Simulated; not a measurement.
System: NaCl, space group I4/mmm (No. 139), 2 atoms in the cell, uniaxial (x) strain −3.1%.

```cif
data_structure
_symmetry_space_group_name_H-M 'I4/mmm'
_symmetry_Int_Tables_number 139
_cell_length_a 3.9637
_cell_length_b 3.9637
_cell_length_c 5.4334
_cell_angle_alpha 90.000
_cell_angle_beta 90.000
_cell_angle_gamma 90.000
_cell_volume 85.36
loop_
_atom_site_label
_atom_site_type_symbol
_atom_site_symmetry_multiplicity
_atom_site_Wyckoff_symbol
_atom_site_fract_x
_atom_site_fract_y
_atom_site_fract_z
_atom_site_occupancy
Na1 Na 2 a 0.00000 0.00000 0.00000 1
Cl1 Cl 2 b 0.00000 0.00000 0.50000 1
```

DFT, HSE06, plane waves, PAW, no spin polarisation, 6×6×6 k mesh, 420 eV cutoff.

Predict the main features of the density of states.

There is a gap; over the k points computed it is 6.69 eV (direct among those points). The upper group of valence states starts about 2.2 eV under the valence-band top (which lies at −3.3 eV on this axis), with a gap beneath it; it holds about 6 electrons a cell. Within the window shown, the tallest peak of the filled states lies 0.5 eV under the valence-band top, at about 4.9 states per eV and cell.

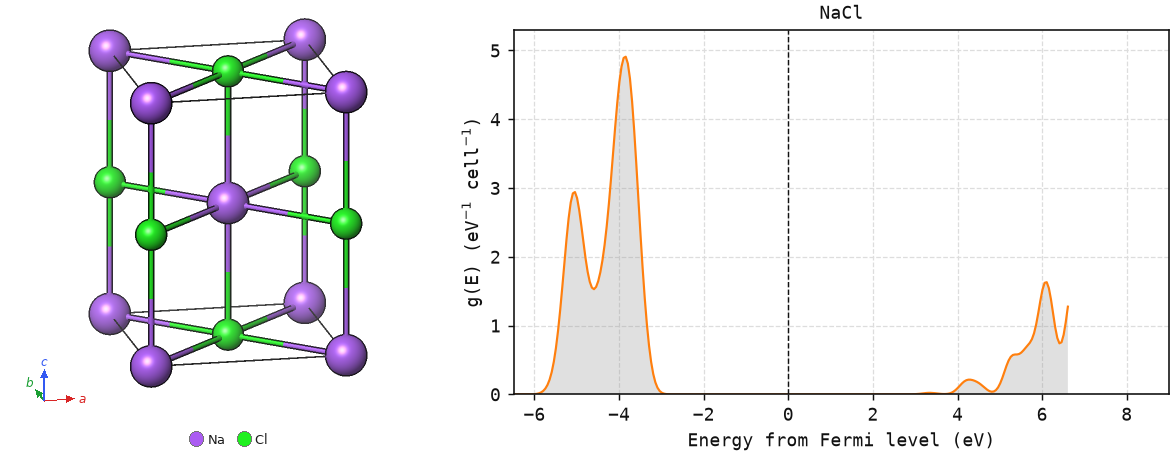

Density of states, beside the structure. Energies are counted from the Fermi level, put mid-gap where there is a gap. The curve is built from the levels of the k mesh with Gaussians 0.4 eV wide, which also blur the band edges.

Cost: the HSE06 single point behind this (2 atoms in its input) took 30 s of wall time on 4 threads of Intel Xeon Platinum 8259CL (Skylake/Cascade Lake). Command: `dft run input.yaml --threads 4 --pin off --max-ram 5529MiB --backend cpu --events-out ev --progress --plain --runs-dir out`. The host was shared, so the time is rough. The program was a development build.
